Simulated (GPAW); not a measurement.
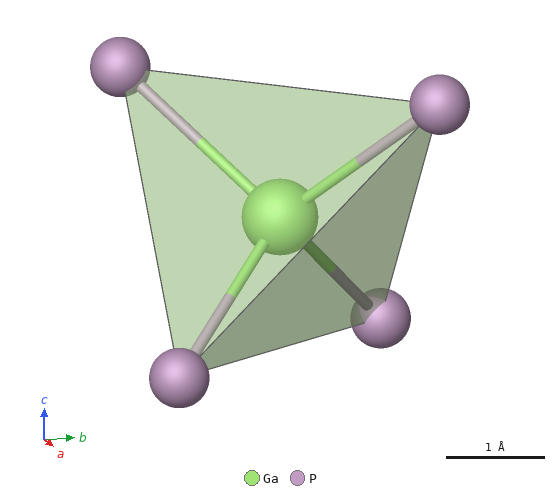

Coordination of Ga in GaP (F-43m). The shape measure S (0 to 100) is the computed least-squares distance from an ideal polyhedron; S = 0 means ideal. Origin: an entry of the Crystallography Open Database, as set up for an electronic-structure calculation.

Q: Name the coordination polyhedron and say how regular it is.

A: GaP4: an essentially ideal tetrahedron (coordination number 4, S = 0.00; next best see-saw, S = 9.8).

Q: Does the central atom sit at the centroid of its ligands?

A: Yes, to within 0.01 Å; the site symmetry is -43m.

Q: How long are the bonds?

A: 4 × Ga–P 2.36 Å. The next neighbour, not counted, lies at 3.85 Å.

Timing: a run of the PBE single point behind this (2 atoms in its input) needed 12 s of wall time on one thread of AMD EPYC 7R43 (Zen 3). The host was shared with other jobs, which can slow a run.
